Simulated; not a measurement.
# Energy of ZrO2 along an even scaling of the cell

System: ZrO2 (I4/mmm, 3 atoms in the cell).
Method: DFT PBE, scalar-relativistic, plane waves, PAW, no spin polarisation.

The 5 runs differ only in the geometry, by an even scaling of the cell at fixed fractional positions. The structure derives from an entry of the Crystallography Open Database.

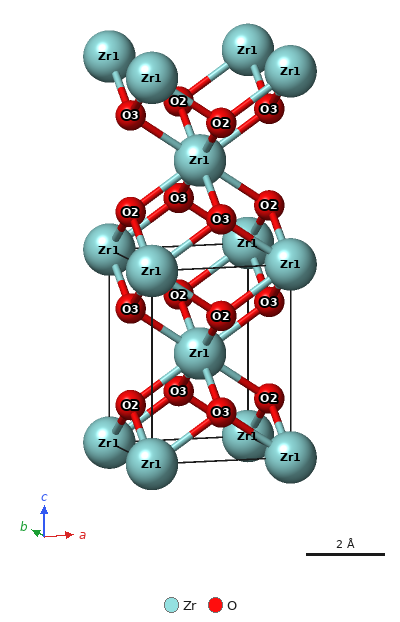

Figure 1. The structure of run 3 (ball-and-stick view of the cell 2 times as large as that of the calculation, set on its symmetry axes, repeated 1 × 1 × 2, seen slightly off an axis; atoms are numbered from 1 in the order of the input).

**Input of run 3**
```yaml
crystal:
  lattice:
    - [0.0, 2.6403785433, 2.5162807518]
    - [2.6403785433, 0.0, 2.5162807518]
    - [2.6403785433, 2.6403785433, 0.0]
  atoms:
    - { symbol: Zr, position: [0.0, 0.0, 0.0] }
    - { symbol: O, position: [0.25, 0.25, 0.25] }
    - { symbol: O, position: [0.75, 0.75, 0.75] }
basis:
  ecutwfc: 520.0
kpoints:
  mp_grid: { grid: [8, 8, 8] }
hamiltonian:
  xc: pbe
scf:
  occupations: { method: gaussian, width: 0.05 }
output:
  forces: true
  stress: true
  eigenvalues: true
  write_density: true
  write_potential: true
  elf: true
  volumetric_format: npy
```

Command:
```bash
dft run input.yaml --threads 1 --pin off --max-ram 2048MiB --backend cpu --events-out ev --progress --plain --runs-dir out
```

Run 2 differs from it as follows:
```diff
-    - [0.0, 2.6403785433, 2.5162807518]
-    - [2.6403785433, 0.0, 2.5162807518]
-    - [2.6403785433, 2.6403785433, 0.0]
+    - [0.0, 2.5994643341, 2.4772895104]
+    - [2.5994643341, 0.0, 2.4772895104]
+    - [2.5994643341, 2.5994643341, 0.0]
```

**Results, with one run withheld**

| run | volume per atom (Å³) | free energy per atom, from the lowest run given (meV) | pressure (GPa) | gap on the mesh (eV) |
| --- | --- | --- | --- | --- |
| 1 | 10.624 | 3.69 | 12.95 | 2.82 |
| 2 | 11.160 | ? | ? | ? |
| 3 | 11.695 | 0.00 | −9.94 | 2.63 |
| 4 | 12.231 | 46.84 | −17.74 | 2.53 |
| 5 | 12.499 | 79.25 | −20.95 | 2.49 |

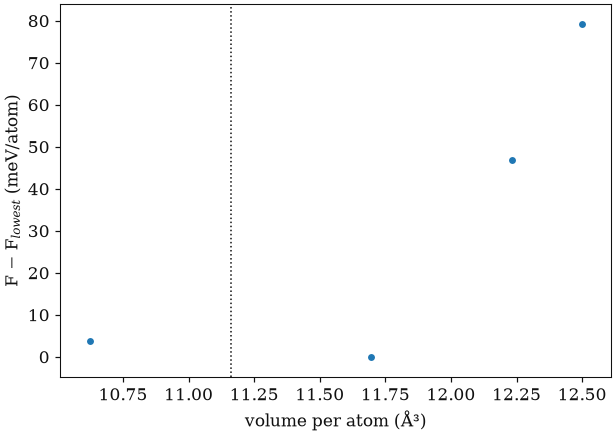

Figure 2. Free energy per atom of the runs given; the dotted line marks run 2.

What should run 2 give?

A quadratic polynomial in V^(−2/3) (the Birch–Murnaghan form), fitted to the 4 runs given, misses them by at most 0.06 meV per atom. With x = V^(−2/3) − 0.19377 Å⁻², it reads F = 1.8494 − 5866.6 x + 4.5666e+05 x² (meV per atom). At run 2 it gives −16.99 meV per atom, and the run itself gives −17.18. The slope of the fit gives a pressure −dF/dV of 0.09 GPa there, and the run prints 0.07 GPa. The fit has its minimum at 11.164 Å³ per atom, where V d²F/dV² gives 233 GPa. Cell shape and fractional positions are held, so this is the stiffness under even scaling; the relaxed bulk modulus wasn't computed. The gap on the mesh goes, without turning, from 2.82 eV in run 1 to 2.49 eV in run 5; run 2 has 2.73 eV. These are gaps of this functional on this mesh, which can miss the band edges; they aren't the measured gap.

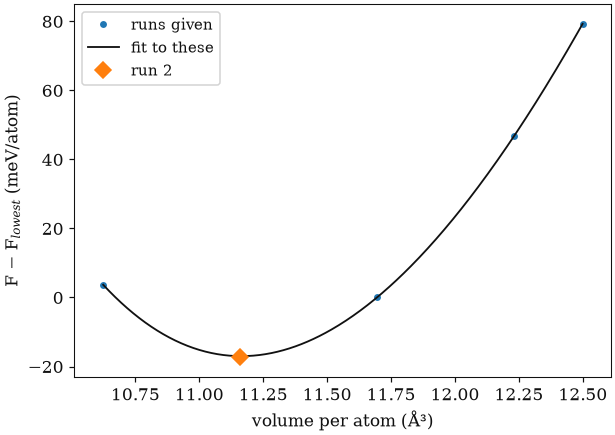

Figure 3. The fit and the withheld run.

**Output, shortened to warnings, some set-up lines, iterations and results (run 2)**
```
Basis set: ecut = 520 eV, 925 PW (Γ), exchange–correlation on 54×54×60 points (8 copies of the dense FFT grid, shifted against one another)
Symmetry: 16 space group operations
k-points: 59 of 512
Initial density: superposition of atomic densities (neutral atoms: chi_scale 0, normalization atom), corrected by the library's trained network
[...]
SCF iter   1: F=—  HF=-5323.762100 eV  |F-HF|=—  |Δ(HF+E_count)|=         —  Δρ=2.75e-3  dr2=1.57e-3  ethr=1.77e-3  ⟨swp⟩=5.8  Hψ=4439  notcnv=0
SCF iter   2: F=—  HF=-5323.762164 eV  |F-HF|=—  |Δ(HF+E_count)|=   6.40e-5  Δρ=1.93e-3  dr2=1.05e-3  ethr=6.56e-6  ⟨swp⟩=2.0  Hψ=2312  notcnv=0
SCF iter   3: F=—  HF=-5323.761947 eV  |F-HF|=—  |Δ(HF+E_count)|=   2.17e-4  Δρ=7.15e-4  dr2=2.53e-5  ethr=4.36e-6  ⟨swp⟩=2.0  Hψ=1284  notcnv=0
SCF iter   4: F=—  HF=-5323.762017 eV  |F-HF|=—  |Δ(HF+E_count)|=   7.04e-5  Δρ=1.48e-4  dr2=1.45e-6  ethr=1.05e-7  ⟨swp⟩=2.0  Hψ=1587  notcnv=0
SCF iter   5: F=-5323.762023 eV  HF=-5323.762023 eV  |F-HF|=1.16e-7  |Δ(HF+E_count)|=   5.64e-6  Δρ=1.82e-5  dr2=3.01e-8  ethr=6.03e-9  ⟨swp⟩=2.0  Hψ=1652  notcnv=0
SCF iter   6: F=-5323.762023 eV  HF=-5323.762023 eV  |F-HF|=5.22e-10  |Δ(HF+E_count)|=   1.32e-7  Δρ=2.14e-6  dr2=8.40e-10  ethr=1.25e-10  ⟨swp⟩=6.0  Hψ=5597  notcnv=0
SCF 1 converged in 6 iterations: F = -5323.762023 eV  dr2 = 8.40e-10
SCF converged after 6 iterations
Free energy (F): -5323.762023 eV
Harris-Foulkes:  -5323.762023 eV  (|F-HF|=5.22e-10)
Internal energy: -5323.762023 eV  (E = F + TS)
E sigma→0 (E₀):  -5323.762023 eV
Fermi energy:    13.641037 eV
--- Per-component energies (eV) ---
  E_band       = -66.461946
  E_kinetic    = 686.236302
  E_local      = -1151.248903  (includes V_loc(G=0)·N_el)
  E_nonlocal   = 171.418414
  E_hartree    = 379.728861
  E_xc         = -311.665930
  E_vxc        = -382.447247  (∫ρ·V_xc dr)
  E_paw        = -3268.790288  (= ΣΔE_a)
  E_vpaw       = -149.878778  (= ΣTr[D̂ρ^β])
  E_aug_tail   = 0.001486  (compensation charges beyond the density's cutoff)
  E_ewald      = -1829.441966
  E_smearing   = -0.000000  (= −TS)
  E_closure    = -0.000000  (closes the sum)
  Σ components = -5323.762023   (vs F -5323.762023, Δ=0.00e0)
--- Forces (eV/Å), atoms counted from 1 ---
  atom   1  Zr    -0.00000000     0.00000000     0.00000000
  atom   2  O      0.00000000     0.00000000     0.00000000
  atom   3  O      0.00000000     0.00000000     0.00000000
  max |Σ_I F_I| component: 3.16e-30 eV/Å
--- Stress (GPa, compression-positive) ---
       -6.757482       0.000000       0.000000
        0.000000      -6.757482       0.000000
        0.000000       0.000000      13.731332
  P = ⅓ Tr σ = 0.0721 GPa (0.721 kbar)
```

Time and hardware: 5 timed runs behind this (PBE single point; inputs of 3 atoms) took 2.3 to 2.6 s of wall time each (median 2.6 s), on one thread of Arm Neoverse V2. The hosts were shared, and the program was a development build.
